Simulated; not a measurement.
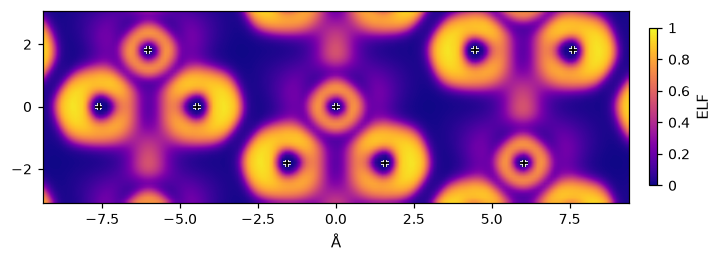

The electron localisation function on a plane through atoms (crosses mark nuclei in the plane).

Computed with DFT PBE+D3(BJ), scalar-relativistic, plane waves, PAW.

Candidates:
A. ReTe16Mo7 (cell charge +1, with a compensating background) (cell with a defect), a = 6.99 Å, b = 6.99 Å, c = 13.70 Å, α = 90.00°, β = 90.00°, γ = 120.00°. The program warned that a starting moment wasn't kept; spin-polarised, but the moments vanished.
B. WS2, a = 3.16 Å, b = 3.16 Å, c = 18.12 Å, α = 90.00°, β = 90.00°, γ = 120.00°. Space group R3m.
C. Ti (slab), a = 5.71 Å, b = 5.71 Å, c = 23.06 Å, α = 90.00°, β = 90.00°, γ = 90.00°. Relaxed with some atoms or directions held in place (force components of up to 0.5 eV/Å remain); computed without spin polarisation.

> Which system is this?

Candidate B: WS2 on the (110) plane of the conventional cell, which holds W and S. W–S (2.41 Å): the ELF peaks at about 0.85 in the valence shell of S, 0.8 Å from its nucleus, and is about 0.50 at the midpoint.

Of two of the runs behind this (PBE+D3(BJ) relaxation; inputs of 16 to 24 atoms), the shorter needed 27 s of wall time and the longer 2.3 min, on 4 threads of AMD EPYC 9R45 (Zen 5) or Intel Xeon 6975P-C (Granite Rapids). The hosts were shared, and the program was a development build.
